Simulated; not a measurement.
Consider In₇BiP₈ (cell charge +2, with a compensating background) (cell with a defect).

Input file:

```
crystal:
  lattice:
    - [0.0, 0.0, -6.905050051]
    - [-4.2062756311, 7.2854831037, 0.0]
    - [8.4125512622, 0.0, 0.0]
  atoms:
    - { symbol: Bi, position: [0.5051320234, 0.1666666667, 0.3333333333] }
    - { symbol: In, position: [0.4937849119, 0.669978858, 0.3399577159] }
    - { symbol: In, position: [0.4937849119, 0.1600422841, 0.830021142] }
    - { symbol: In, position: [0.4937849119, 0.669978858, 0.830021142] }
    - { symbol: In, position: [1.0050888623, 0.3366207203, 0.1633792797] }
    - { symbol: In, position: [1.0050888623, 0.8267585594, 0.1633792797] }
    - { symbol: In, position: [1.0050888623, 0.3366207203, 0.6732414406] }
    - { symbol: In, position: [0.9978828294, 0.8333333333, 0.6666666667] }
    - { symbol: P, position: [0.1098557761, 0.1666666667, 0.3333333333] }
    - { symbol: P, position: [0.1241411599, 0.6680637272, 0.3361274544] }
    - { symbol: P, position: [0.1241411599, 0.1638725456, 0.8319362728] }
    - { symbol: P, position: [0.1241411599, 0.6680637272, 0.8319362728] }
    - { symbol: P, position: [0.6305212111, 0.3426588616, 0.1573411384] }
    - { symbol: P, position: [0.6305212111, 0.8146822768, 0.1573411384] }
    - { symbol: P, position: [0.6305212111, 0.3426588616, 0.6853177232] }
    - { symbol: P, position: [0.6265129357, 0.8333333333, 0.6666666667] }
  host:
    lattice:
      - [4.2062756311, 0.0, 0.0]
      - [-2.1031378155, 3.6427415518, 0.0]
      - [0.0, 0.0, 6.905050051]
    atoms:
      - { symbol: In, position: [0.6666666667, 0.3333333333, 0.5001684391] }
      - { symbol: In, position: [0.3333333333, 0.6666666667, 0.0001684391] }
      - { symbol: P, position: [0.6666666667, 0.3333333333, 0.8748325609] }
      - { symbol: P, position: [0.3333333333, 0.6666666667, 0.3748325609] }
total_charge: 2
basis:
  ecutwfc: 420
  xc_grid: 2
kpoints:
  mp_grid: { grid: [4, 4, 4], shift: [0.0, 0.0, 0.0] }
hamiltonian:
  xc: pbe
scf:
  occupations: { method: gaussian, width: 0.01 }
output:
  forces: true
  stress: false
  eigenvalues: true
  charged_corrections:
    defect_position: [0.49983156, 0.16666667, 0.33333333]
    epsilon: [[13.8954, 0.0, 0.0], [0.0, 13.8954, 0.0], [0.0, 0.0, 14.9064]]
  write_density: true
  write_potential: true
  elf: true
  volumetric_format: npy
relax:
  adjacent_minimum: "off"
  f_tol: 0.025
  max_steps: 45
```

Run with:

```sh
dft run input.yaml --threads 4 --pin off --max-ram 10240MiB --backend cpu --events-out ev --progress --plain --runs-dir out
```

The fields are those of the run's last geometry, not of the input's.

All numbers below come from DFT PBE, scalar-relativistic, plane waves, PAW.

> Predict the valence pseudo-density and electron localisation function between the atoms.

In–P (2.55 Å): ρ at the midpoint is about 0.44 e/Å³; the ELF peaks at about 0.90 in the valence shell of P, 0.8 Å from its nucleus, and is about 0.55 at the midpoint.
Bi–P (2.66 Å): ρ is about 0.44 e/Å³ halfway; the ELF peaks at about 0.85 in the valence shell of P, 0.9 Å from its nucleus, and is about 0.60 at the midpoint.

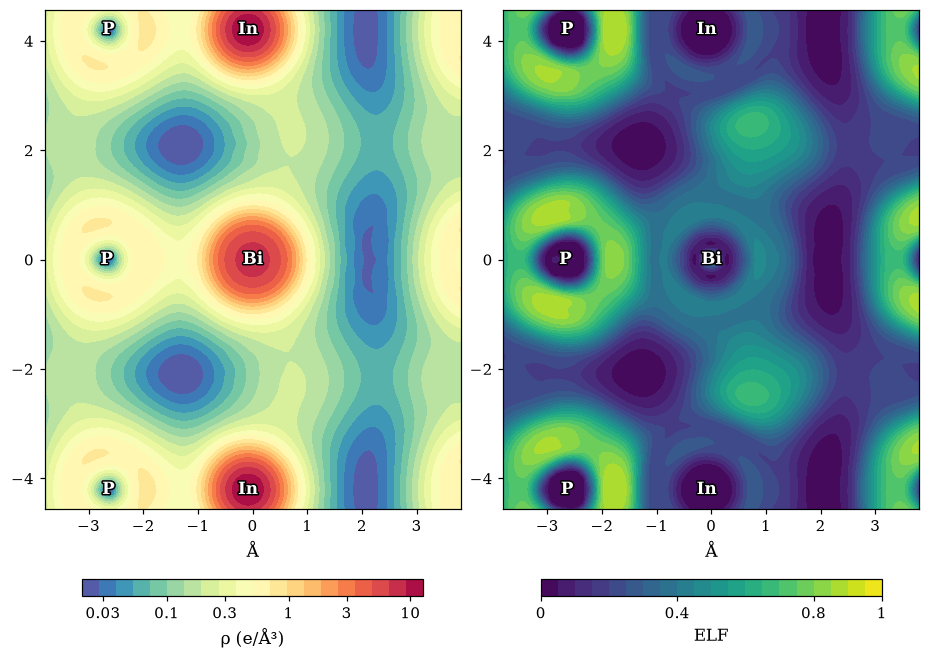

Computed valence pseudo-density and electron localisation function on the (001) plane of the calculation cell, in this order. 

In a PAW calculation such maps are meaningful between the atoms, not at the nuclei.

Time and hardware: a run of the PBE relaxation behind this (16 atoms in its input) took 95 s (wall time) on 4 threads of Arm Neoverse V1, with a peak memory of 1.3 GiB. The machine was shared, so the time is rough. The program was a development build.
